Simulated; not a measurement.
System: LiPt, space group P-6m2 (No. 187).

The given structure:
```cif
data_structure
_symmetry_space_group_name_H-M 'P 1'
_symmetry_Int_Tables_number 1
_cell_length_a 2.7280
_cell_length_b 2.7280
_cell_length_c 4.2260
_cell_angle_alpha 90.000
_cell_angle_beta 90.000
_cell_angle_gamma 120.000
_cell_volume 27.24
loop_
_atom_site_label
_atom_site_type_symbol
_atom_site_fract_x
_atom_site_fract_y
_atom_site_fract_z
_atom_site_occupancy
Li1 Li 0.00000 0.00000 0.50000 1
Pt1 Pt 0.66667 0.33333 0.00000 1
```

One of the inputs:
```
crystal:
  lattice:
    - [2.7370643619, 0.0, 0.0]
    - [-1.3685321809, 2.3703672692, 0.0]
    - [0.0, 0.0, 4.2400399702]
  atoms:
    - { symbol: Li, position: [0.0, 0.0, 0.5] }
    - { symbol: Pt, position: [0.6666666667, 0.3333333333, 0.0] }
kpoints:
  mp_grid: { grid: [17, 17, 10] }
scf:
  occupations: { method: fermi_dirac, width: 0.03 }
hamiltonian:
  xc: pbesol
  pseudopotentials: { kind: paw }
output:
  forces: true
  stress: true
  eigenvalues: true
  efg: { contact_densities: true }
```

Run as:
```bash
dft run input.yaml --threads 1 --pin off --max-ram 3072MiB --backend cpu --events-out ev --progress --plain --runs-dir out
```

Computed with an electronic-structure code: periodic Kohn-Sham DFT of a crystal at fixed atoms, scaled to the stated factor times the given cell; pressure positive in compression. Level: PBEsol.

```csv
setting,value
method,frozen-core PAW
relativity,scalar
k mesh,17×17×10
occupations,Fermi–Dirac
smearing width,0.03 eV
wave cutoff,420 eV
PAW set,soft_2
```

V(given) is 13.62 Å³/atom.

Predict the pressure and largest field gradient Vzz against V/V(given). The V/V(given) takes the values 0.94, 0.98, 1.01, 1.04.

The pressure falls from 7.8 GPa at V/V(given) 0.94 to −6.2 GPa at 1.04, and changes sign near 0.99. The largest field gradient Vzz falls from 25.299 1e21 V/m² at V/V(given) 0.94 to 17.840 1e21 V/m² at 1.04.

```
V/V(given)  pressure (GPa)  largest field gradient Vzz (1e21 V/m²)
      0.94             7.8                                  25.299
      0.98             1.1                                  22.147
      1.01            -2.9                                  19.890
      1.04            -6.2                                  17.840
```

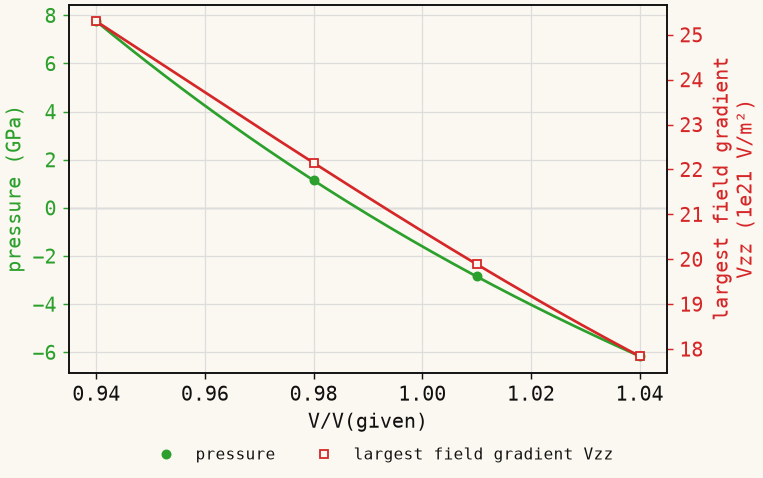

Keep in mind: PAW files made with PBE; field gradient without spin-orbit coupling on heavy atoms; no gap: field gradients move with the k mesh; no spin-orbit coupling on heavy atoms; the atomic fractions, and in a volume scan the shape, are frozen while scaling, which makes layered, chain and framework solids too stiff.

Timing: 4 timed runs behind this (inputs of 2 atoms) took 7.9 to 11 s of wall time each, on one thread of Intel Xeon Platinum 8259CL (Skylake/Cascade Lake). The hosts were shared, so the times are rough. The program was a development build.
